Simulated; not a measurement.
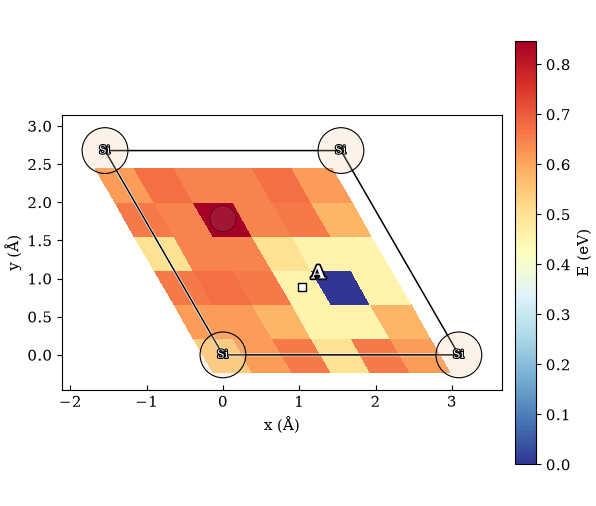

N on a SiC(001) slab cut from the P6_3mc phase, its upper half relaxed before the scan (32 atoms of substrate and one adsorbate in a 2 × 2 cell). N is moved over the surface cell; relaxed at each place: the height of the adsorbate's atoms; substrate rigid; the origin of the map has the adsorbate above Si29. Places are given modulo a cell vector. The map is drawn in real space over the plane of the surface. The grid has 6 × 6 points; 10 points were computed and 26 follow by symmetry. Places are given in fractions of the 1 × 1 surface cell. All energies are given in eV relative to the lowest grid point. Energies and slopes of some neighbouring points disagree (a jump in structure or state, or too coarse a mesh). The magnetic moment jumps between some neighbouring points. Level of theory: DFT PBE, scalar-relativistic, plane waves, PAW. Settings: cutoff 420 eV, k-mesh 6×6×1, gaussian smearing 0.05 eV, spin-polarised.

Drawn: one coloured cell a grid point, labelled circles for the atoms of the top layer and small ones for the second layer, the outline of one cell of the plane, the point A.

Question: Is A at rest? If not, where is it pushed?

Answer: A, at (3/6, 2/6) of the cell vectors, is not a stationary point. The computed force is 1.2 eV/Å in the plane, pointing right in the picture (components 1.1 and 0.4 eV/Å).

PAW datasets: the set soft_1.

Run time: a run of the calculation behind this (33 atoms in its input) took 17 min of wall time on 4 threads of AMD EPYC 9R45 (Zen 5). Command: `dft run input.yaml --threads 4 --pin off --max-ram 12288MiB --backend cpu --events-out ev --progress --plain --runs-dir out`. The host was shared with other jobs. The program was a development build.
